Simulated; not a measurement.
# SnS: one crystal by all-electron and frozen-core methods

Aim: solve SnS at one geometry with LAPW, all electrons, frozen-core PAW and datasets made for this crystal, and see where they agree.

The COD cell was measured well above room temperature, so it is larger than a cold one.

Method: DFT PBE, scalar-relativistic.

**1. The starting structure**

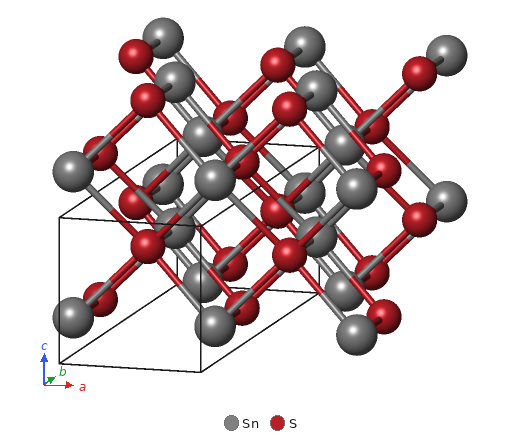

The starting structure, seen slightly off an axis (tin grey, sulfur red). 2×1×2 cells are drawn. The cell drawn here is the conventional one.

Coordinates:

```
Sn S
1.0
     2.07400   -5.74000    0.00000
     2.07400    5.74000    0.00000
     0.00000    0.00000    4.17700
Sn S
2 2
Direct
  0.88000 0.12000 0.25000
  0.12000 0.88000 0.75000
  0.65100 0.34900 0.25000
  0.34900 0.65100 0.75000
```

The cell is a measured one (Crystallography Open Database entry 9008295); the temperature and pressure of the measurement aren't taken into account, and nothing was relaxed.

Atoms are numbered in the order of the input: Sn1, Sn2, S3, S4.

**2. LAPW, all electrons**

input.yaml reads:

```yaml
crystal:
  lattice:
    - [2.074, -5.74, 0.0]
    - [2.074, 5.74, 0.0]
    - [0.0, 0.0, 4.177]
  atoms:
    - { symbol: Sn, position: [0.88, 0.12, 0.25] }
    - { symbol: Sn, position: [0.12, 0.88, 0.75] }
    - { symbol: S, position: [0.651, 0.349, 0.25] }
    - { symbol: S, position: [0.349, 0.651, 0.75] }
kpoints:
  mp_grid: { grid: [6, 6, 6] }
  band_path:
    path:
      - [0.0, 0.0, 0.0]
      - [-0.5, 0.5, 0.0]
      - [-0.2826387658, 0.7173612342, 0.0]
      - [0.2826387658, 0.2826387658, 0.0]
      - [0.0, 0.0, 0.0]
      - [0.0, 0.0, 0.5]
      - [0.2826387658, 0.2826387658, 0.5]
      - [-0.2826387658, 0.7173612342, 0.5]
      - [-0.5, 0.5, 0.5]
    npoints: 8
scf:
  occupations: { method: fermi_dirac, width: 0.02 }
hamiltonian:
  xc: pbe
  pseudopotentials: { kind: all_electron, lapw: { basis_error: 0.001 } }
output:
  forces: true
  stress: true
  eigenvalues: true
  populations: true
  dos: { projected: true, de: 0.2, e_range: [-14, 8] }
```

What it wrote:

```text
Sn: projections on atomic orbitals take those of the free atom 1s2 2s2 2p6 3s2 3p6 3d10 4s2 4p6 4d10 5s2 5p2, of charge +0.00 (hamiltonian.pseudopotentials.projection_atoms)
S: projections on atomic orbitals take those of the free atom 1s2 2s2 2p6 3s2 3p4, of charge +0.00 (hamiltonian.pseudopotentials.projection_atoms)
LAPW: plane waves up to 7.663 Å⁻¹, error target 1.0e-3 eV per atom; small_component_spin mean_spin; S in spheres of 1.150 Å, 14 of its electrons in bands, Dirac shells []; Sn in spheres of 1.479 Å, 22 of its electrons in bands, Dirac shells []
Engine: dft
Pseudopotentials: kind: all_electron
Pseudopotential: Sn, LAPW, valence charge 22, Koelling and Harmon's equation, gaussian nucleus
Pseudopotential: S, LAPW, valence charge 14, Koelling and Harmon's equation, gaussian nucleus
Functional definition: PBE
  parameter kappa = 0.804
  parameter beta = 0.06672455060314922
  exchange = pbe_x(kappa = kappa, mu = beta*pi^2/3)
  correlation = pbe_c(beta = beta)
Crystal: 4 atoms, lattice volume = 99.452 Å³
Basis set: ecut = 223.7201296793699 eV, 745 PW (Γ), FFT grids on a1+a2, a2, a3, exchange–correlation at level 2
Bands: 44, of which v1, the nominal top of the filled ones, is band 36 counted from 1 (35 counted from 0)
Symmetry: 8 space group operations
Space group: Cmcm (ITA 63), of the structure as read, at distance tolerance 4.6e-5 Å
k-points: 52 of 216
Non-local potential: Sn, projectors of the file, none
Non-local potential: S, projectors of the file, none
Initial density: superposition of atomic densities (chi_scale 0.1, normalization cell, long waves kept (reshape's long-wave potential 0.05 eV rms))
Initial wavefunctions: plane waves of lowest kinetic energy (no species holds an atomic orbital)
Functional: x = pbe(κ = 0.804, μ = 0.2195149727645171), c = pbe(β = 0.06672455060314922)
iter 1 solved again at ethr=3.51e-3 eV; its pass at ethr=1.00e-1 eV (dr2=2.52e0 eV) is discarded
SCF iter   1: F=—  HF=-357906.696281 eV  |F-HF|=—  |Δ(HF+E_count)|=         —  Δρ=3.38e-2  dr2=2.52e0  ethr=3.51e-3  ⟨swp⟩=2.0  Hψ=14860  notcnv=0
preconditioner: auto → Resta (q_TF=auto, 2.585 Å⁻¹)  ε∞=2.8  [insulator: Δε(μ)=0.988 eV  Ē_g=17.371 eV  σ=0.020 eV  W_gap=1.00  n_scr=26 (ndim 8)  ℏωp=23.5 eV  f_vac=0.000  D(μ)=0.00/eV (n_scr^D=0)  ε∞_Penn≈2.8]
iter 2 solved again at ethr=2.17e-4 eV; its pass at ethr=3.51e-3 eV (dr2=1.56e-1 eV) is discarded
SCF iter   2: F=—  HF=-357905.931606 eV  |F-HF|=—  |Δ(HF+E_count)|=   7.65e-1  Δρ=1.06e-2  dr2=1.56e-1  ethr=2.17e-4  ⟨swp⟩=2.0  Hψ=12014  notcnv=0
SCF iter   3: F=—  HF=-357905.921402 eV  |F-HF|=—  |Δ(HF+E_count)|=         —  Δρ=6.01e-3  dr2=5.31e-2  ethr=2.17e-4  ⟨swp⟩=2.0  Hψ=6918  notcnv=0
the basis was enlarged: its passes take 419.6 KiB over the memory plan, 1 of 1 planned eigensolver slots
SCF iter   4: F=—  HF=-357905.927240 eV  |F-HF|=—  |Δ(HF+E_count)|=   5.84e-3  Δρ=1.07e-3  dr2=1.83e-3  ethr=7.37e-5  ⟨swp⟩=2.1  Hψ=6926  notcnv=0
SCF iter   5: F=—  HF=-357905.926570 eV  |F-HF|=—  |Δ(HF+E_count)|=   6.69e-4  Δρ=3.37e-4  dr2=1.00e-4  ethr=2.54e-6  ⟨swp⟩=2.1  Hψ=6594  notcnv=0
SCF iter   6: F=—  HF=-357905.926683 eV  |F-HF|=—  |Δ(HF+E_count)|=   1.12e-4  Δρ=1.09e-4  dr2=1.39e-5  ethr=1.39e-7  ⟨swp⟩=3.0  Hψ=6947  notcnv=0
SCF iter   7: F=—  HF=-357905.926703 eV  |F-HF|=—  |Δ(HF+E_count)|=   2.05e-5  Δρ=2.34e-5  dr2=8.17e-7  ethr=1.93e-8  ⟨swp⟩=3.0  Hψ=7020  notcnv=0
SCF iter   8: F=—  HF=-357905.926704 eV  |F-HF|=—  |Δ(HF+E_count)|=   8.67e-7  Δρ=9.52e-6  dr2=1.96e-7  ethr=1.13e-9  ⟨swp⟩=3.0  Hψ=6991  notcnv=0
SCF iter   9: F=-357905.926704 eV  HF=-357905.926704 eV  |F-HF|=1.44e-8  |Δ(HF+E_count)|=   3.52e-8  Δρ=3.08e-6  dr2=1.30e-8  ethr=2.73e-10  ⟨swp⟩=3.0  Hψ=6810  notcnv=0
SCF 1 converged in 9 iterations: F = -357905.926704 eV  dr2 = 1.30e-8
NSCF: frozen V_eff on 65 k-points
SCF converged after 9 iterations
Free energy (F): -357905.926704 eV
Harris-Foulkes:  -357905.926704 eV  (|F-HF|=1.44e-8)
Internal energy: -357905.926704 eV  (E = F + TS)
E sigma→0 (E₀):  -357905.926704 eV
Fermi energy:    10.094431 eV
--- Per-component energies (eV) ---
  E_band       = -3982.908091
  E_kinetic    = 375385.767646
  E_xc         = -10389.386314
  E_electrostatic = -722902.308036  (all electrons and nuclei)
  E_smearing   = -0.000000  (= −TS)
  E_closure    = 0.000000  (closes the sum)
  E_atoms      = -357888.385574  (free atoms, spherical and without spin; not in F)
  Σ components = -357905.926704   (vs F -357905.926704, Δ=0.00e0)
  Basis errors (estimates in eV, not in F): energy 4.7e-4 per atom: plane waves 4.4e-4 (2.5e-4 summed), levels above the bands 6.1e-147, relativity 1.0e-7, radial functions 3.3e-5, core shells 8.2e-9; eigenvalues (radial functions only) 5.3e-6; not estimated: angular momenta, meshes, grids; target (lapw.basis_error) 1.0e-3; muffin-tin radii S 1.150 Å, Sn 1.479 Å
--- Forces (eV/Å), atoms counted from 1 ---
  atom   1  Sn     0.00000000     0.43111452     0.00000000
  atom   2  Sn     0.00000000    -0.43111452     0.00000000
  atom   3  S      0.00000000    -0.04087267     0.00000000
  atom   4  S      0.00000000     0.04087267     0.00000000
  max |Σ_I F_I| component: 0.00e0 eV/Å
--- Stress (GPa, compression-positive) ---
       -1.872563       0.000000       0.000000
        0.000000      -0.349364       0.000000
        0.000000       0.000000      -1.861729
  P = ⅓ Tr σ = -1.3612 GPa (-13.612 kbar)
--- Band table (eV; the first three rows and the last of 52) ---
  k-point 0: bands = ["-195.3884", "-195.3884", "-140.1707", "-140.1707", "-140.1651", "-140.1651", "-140.1651", "-140.1651", "-119.4953", "-119.4953", "-75.3033", "-75.3032", "-75.2997", "-75.2994", "-75.2407", "-75.2401", "-11.5416", "-11.5405", "-11.5203", "-11.5181", "-11.5127", "-11.5006", "-11.4787", "-11.4759", "-11.4710", "-11.4346", "-3.6195", "-1.9417", "3.9509", "4.1972", "5.3500", "6.3364", "6.7662", "7.6054", "8.0788", "9.2389", "13.6389", "13.6887", "13.8597", "14.1708", "14.9273", "15.5146", "15.5295", "16.1370"]
  k-point 1: bands = ["-195.3884", "-195.3884", "-140.1707", "-140.1707", "-140.1651", "-140.1651", "-140.1651", "-140.1651", "-119.4953", "-119.4953", "-75.3033", "-75.3032", "-75.2997", "-75.2994", "-75.2406", "-75.2401", "-11.5394", "-11.5360", "-11.5207", "-11.5203", "-11.5162", "-11.4943", "-11.4771", "-11.4767", "-11.4703", "-11.4394", "-3.4728", "-1.9662", "3.4533", "4.0900", "5.1884", "6.7469", "6.9527", "7.7550", "8.3916", "9.0581", "12.9192", "12.9981", "13.5986", "14.2394", "14.4469", "14.5983", "15.5966", "17.0017"]
  k-point 2: bands = ["-195.3884", "-195.3884", "-140.1707", "-140.1707", "-140.1651", "-140.1651", "-140.1651", "-140.1651", "-119.4953", "-119.4953", "-75.3032", "-75.3032", "-75.2997", "-75.2995", "-75.2405", "-75.2402", "-11.5351", "-11.5322", "-11.5255", "-11.5230", "-11.5104", "-11.4826", "-11.4808", "-11.4731", "-11.4695", "-11.4510", "-3.0700", "-2.1303", "2.8568", "3.4709", "5.4981", "6.9516", "7.4512", "8.0531", "8.9554", "9.0274", "11.7390", "11.9160", "11.9551", "12.8391", "14.8081", "15.0655", "16.7054", "18.3438"]
  k-point 51: bands = ["-195.3884", "-195.3884", "-140.1707", "-140.1707", "-140.1651", "-140.1651", "-140.1651", "-140.1651", "-119.4953", "-119.4953", "-75.3032", "-75.3032", "-75.2996", "-75.2996", "-75.2404", "-75.2404", "-11.5325", "-11.5325", "-11.5233", "-11.5233", "-11.5037", "-11.5037", "-11.4739", "-11.4739", "-11.4551", "-11.4551", "-2.4824", "-2.4824", "2.2542", "2.2542", "7.8676", "7.8676", "8.0557", "8.0557", "8.7357", "8.7357", "11.6666", "11.6666", "12.3485", "12.3485", "13.0228", "13.0228", "17.6653", "17.6653"]
--- Löwdin populations: 4 sites ---
  site symbol       q [e]
     0     Sn     49.5509
     1     Sn     49.5509
     2      S     16.3852
     3      S     16.3852
  spilling = 0.000969 (of n_electrons = 132.000000)
```

It took 36 s on 1 thread, shared host.

In short: pressure -1.36 GPa; gap 0.66 eV, indirect from C0 to Y; largest force 0.431 eV/Å.

At the corners of the path (eV, zero at the valence-band top):

| point | band 33 | band 34 | band 35 | band 36 | band 37 | band 38 | band 39 |
| --- | --- | --- | --- | --- | --- | --- | --- |
| Γ | -3.00 | -2.16 | -1.69 | -0.53 | 3.87 | 3.92 | 4.09 |
| Y | -2.20 | -1.93 | -1.67 | -0.60 | 0.66 | 3.38 | 4.02 |
| C0 | -1.78 | -1.76 | -1.26 | 0.00 | 1.29 | 1.30 | 2.00 |
| Σ0 | -1.78 | -1.76 | -1.26 | 0.00 | 1.29 | 1.30 | 2.00 |
| Γ | -3.00 | -2.16 | -1.69 | -0.53 | 3.87 | 3.92 | 4.09 |
| Z | -1.78 | -1.78 | -0.37 | -0.37 | 1.27 | 1.27 | 2.03 |
| A0 | -3.05 | -3.05 | -1.78 | -1.78 | 2.50 | 2.50 | 4.74 |
| E0 | -3.05 | -3.05 | -1.78 | -1.78 | 2.50 | 2.50 | 4.74 |
| T | -1.71 | -1.71 | -1.03 | -1.03 | 1.90 | 1.90 | 2.58 |

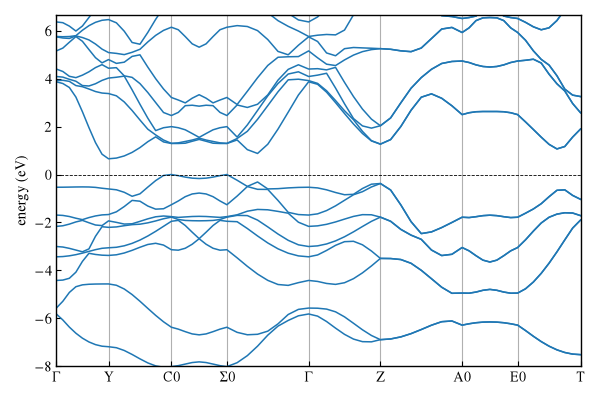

Bands along the path, counted from its valence-band top.

States per cell, counted by energy window (eV from the valence-band top, on a grid of 0.20 eV):

| from | to | total | S 3p | Sn 5p | Sn 5s |
| --- | --- | --- | --- | --- | --- |
| -10 | -9 | 0.00 | 0.00 | 0.00 | 0.00 |
| -9 | -8 | 0.00 | 0.00 | 0.00 | 0.00 |
| -8 | -7 | 1.36 | 0.35 | 0.08 | 0.88 |
| -7 | -6 | 2.10 | 0.57 | 0.12 | 1.27 |
| -6 | -5 | 0.51 | 0.13 | 0.03 | 0.27 |
| -5 | -4 | 1.14 | 0.65 | 0.41 | 0.05 |
| -4 | -3 | 2.52 | 1.58 | 0.82 | 0.07 |
| -3 | -2 | 3.10 | 2.19 | 0.71 | 0.13 |
| -2 | -1 | 3.62 | 2.61 | 0.54 | 0.39 |
| -1 | 0 | 1.65 | 1.04 | 0.22 | 0.35 |
| 0 | 1 | 0.02 | 0.00 | 0.01 | 0.00 |
| 1 | 2 | 1.83 | 0.27 | 1.24 | 0.11 |
| 2 | 3 | 2.61 | 0.54 | 1.72 | 0.08 |
| 3 | 4 | 2.92 | 0.65 | 1.82 | 0.08 |
| 4 | 5 | 2.34 | 0.53 | 1.37 | 0.04 |

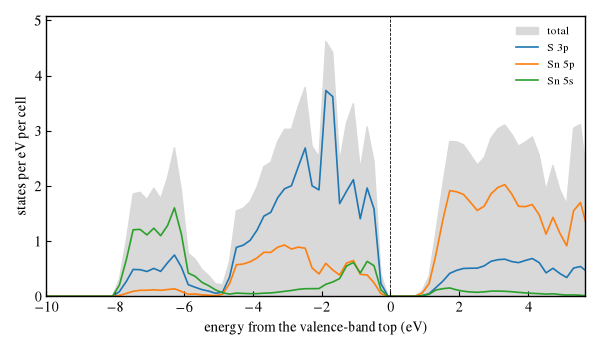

Density of states, total and projected.

(Part 1 of 2 ends here.)
